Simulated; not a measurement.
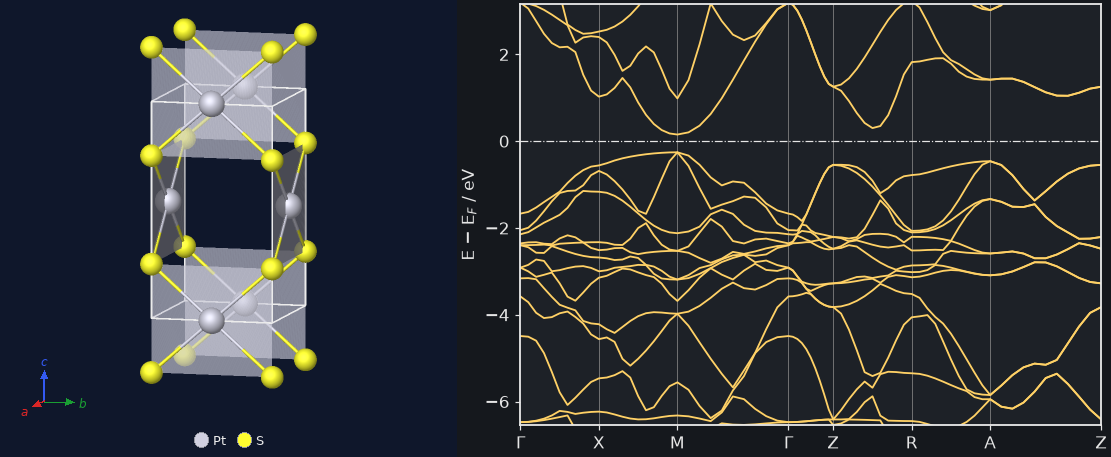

Band structure, beside the structure. Energies are counted from the Fermi level. The path runs straight from each named point to the next.

Calculation on PtS, space group P4_2/mmc, 4 atoms in the cell; a = 3.494 Å, c = 6.116 Å (tetragonal axes).

Level of theory: LDA, all-electron LAPW, no spin polarisation, no spin-orbit coupling, 8×8×5 k mesh.

**Metal, semiconductor or insulator, and what is the gap?**

A semiconductor. The gap along this path is 0.41 eV and direct: both edges lie at M.

**How many bands meet at the valence-band top?**

Two bands meet at the valence-band top at M: it is doubly degenerate (spin aside).

Spin-orbit coupling is left out, which matters for Pt. LDA, GGA and most meta-GGA functionals understate gaps. The cell is at −6 GPa in this functional. The cell comes from a database of computed structures, and whether it is the stable form of this composition wasn't checked.

Run time: the LDA band structure behind this (4 atoms in its input) took 40 s of wall time on 2 threads of Arm Neoverse V2, with a peak memory of 0.6 GiB. The host was shared, so the time is rough. The program was a development build.
